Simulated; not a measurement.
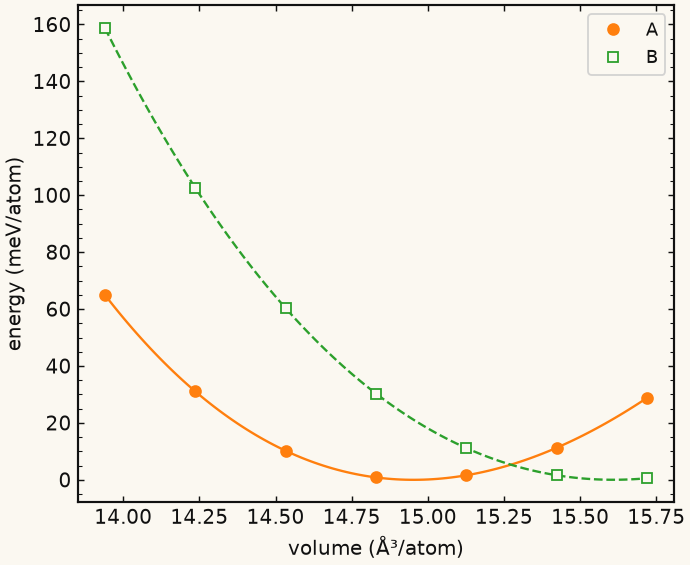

The figure compares two calculations of the energy against volume, each curve from its own zero. The first is for AgPt₃, space group Pm-3m (No. 221).

The cell holds 4 atoms.

How it was computed, with an electronic-structure code: plane-wave DFT, no spin polarisation; energies at scaled volumes of the given cell, shape and fractions fixed, counted from the fit's minimum, third-order Birch-Murnaghan fit. Level: r2SCAN.

| setting | value |
| --- | --- |
| k mesh | 7×7×7 |
| occupations | Fermi–Dirac |
| smearing width | 0.05 eV |
| potentials | built-in PAW |
| wave cutoff | 500 eV |
| density cutoff | 2000 eV |

In the second, the level changes from r2SCAN to LDA. The second calculation uses wave cutoff 420.0 eV.

### Which of A and B is the second calculation, and what did the change do?

A. The equilibrium volume falls from 15.61 to 14.95 Å³/atom (−4.2 %) and the bulk modulus rises from 224 to 261 GPa (+17 %).

For both, limits of the calculation: spin-orbit coupling left out, heavy elements.

V0 and the bulk modulus come from third-order Birch–Murnaghan fits.

Wall-clock times with 4 atoms in the input: LDA single point (7 runs), 1.5 to 2.4 s each; r2SCAN single point (7 runs), 4 to 5.4 s each; LDA equation of state, 13 s; r2SCAN equation of state, 32 s. They ran on 2 threads of Arm Neoverse V1. Each time covers all that its run computed. The hosts were shared, and the program was a development build.
